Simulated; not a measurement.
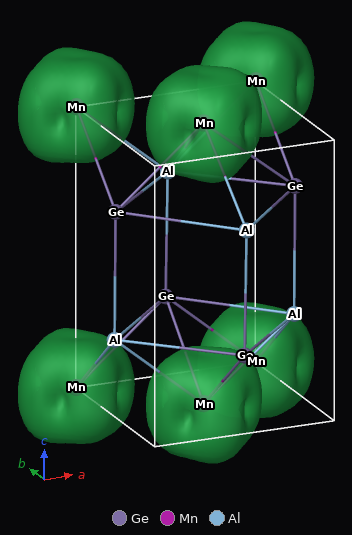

*MnAlGe. Isosurfaces of the magnetisation density (up minus down) at +0.03 (green) and −0.03 e/Å³ (red), seen at an oblique angle. Sticks mark near contacts.*

Space group P1; changed on purpose from its base cell (atoms moved at random by about 0.05 A); not relaxed (largest force 0.8 eV/Å); computed pressure about −5 GPa in this cell; spin-polarised.

The calculation used an electronic-structure code, Kohn-Sham DFT of a periodic cell, PBEsol, built-in PAW.

Core electrons are frozen (PAW), and the valence fields are smoothed inside the atomic spheres.

```yaml
crystal:
  lattice:
    - [3.91400, 0.00000, 0.00000]
    - [0.00000, 3.91400, 0.00000]
    - [0.00000, 0.00000, 5.93300]
  atoms:
    - { symbol: Ge, position: [0.00449, 0.50407, 0.73009] }
    - { symbol: Ge, position: [0.50169, 0.00193, 0.27826] }
    - { symbol: Mn, position: [0.49501, 0.50681, 0.00108] }
    - { symbol: Mn, position: [0.99653, 0.98380, 0.00482] }
    - { symbol: Al, position: [0.99287, 0.49166, 0.27773] }
    - { symbol: Al, position: [0.51225, 0.99935, 0.72312] }
```

Q: Describe the spin distribution.

A: The largest spin moments sit on Mn: +1.7 μB (×2) in one cell of 6 atoms: parallel moments (a ferromagnetic arrangement) in this solution. The cell of the calculation (6 atoms) carries 3.4 μB of net spin moment. Only one sign reaches the isovalue.

A run of the PBEsol single point behind this (6 atoms in its input) took 2.2 min (wall time) on one thread of Intel Xeon at 2.3 GHz, with a peak memory of 0.92 GiB. Launch command: `dft run input.yaml --threads 1 --pin off --max-ram 3584MiB --backend cpu --events-out ev --progress --plain --runs-dir out`. The host was shared with other jobs. The program was a development build.
